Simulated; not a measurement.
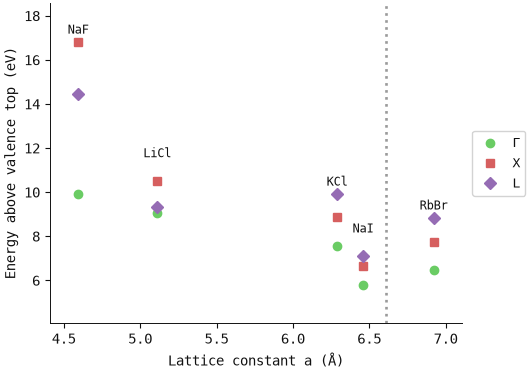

Lowest conduction level at each named k point, counted from the valence-band top at Γ, for six rocksalt crystals against the lattice constant, each in a cell relaxed with r2SCAN. All by the program with r2SCAN0, without spin-orbit coupling, no moments; potentials: built-in PAW set.

```csv
compound,a (Å),k mesh,Γ (eV),X (eV),L (eV)
NaF,4.594,6×6×6,9.92,16.81,14.47
LiCl,5.112,6×6×6,9.05,10.51,9.33
KCl,6.290,6×6×6,7.57,8.90,9.92
NaI,6.459,6×6×6,5.81,6.67,7.10
RbBr,6.922,4×4×4,6.46,7.74,8.84
```

### RbCl (a = 6.612 Å, dotted line) is left out. Estimate its value at Γ.

A straight line through the other values at Γ gives 6.55 eV. The run gives 7.29 eV at Γ, 8.48 eV at X and 9.96 eV at L, so the line misses by 0.74 eV: a straight line in the lattice constant doesn't capture this level.

### With the valence top at Γ, which of these have their lowest conduction level there too?

NaF, LiCl, KCl, NaI, RbCl and RbBr (direct among these points).

The PAW data sets were made with another functional. Spin-orbit coupling is left out, which matters for I and Br. NaF, LiCl, RbCl and RbBr: the k mesh is thin for exact exchange.

Time and hardware: 6 timed runs behind this (r2SCAN0 single point; inputs of 2 atoms) took 18 s to 1.8 min of wall time each (median 29 s), on 2 to 4 threads of AMD EPYC 7R13 (Zen 3) or Arm Neoverse V1 (where recorded), plus one NVIDIA H100 GPU for 2 of the runs. Some hosts were shared, so the times are rough. The program was a development build.
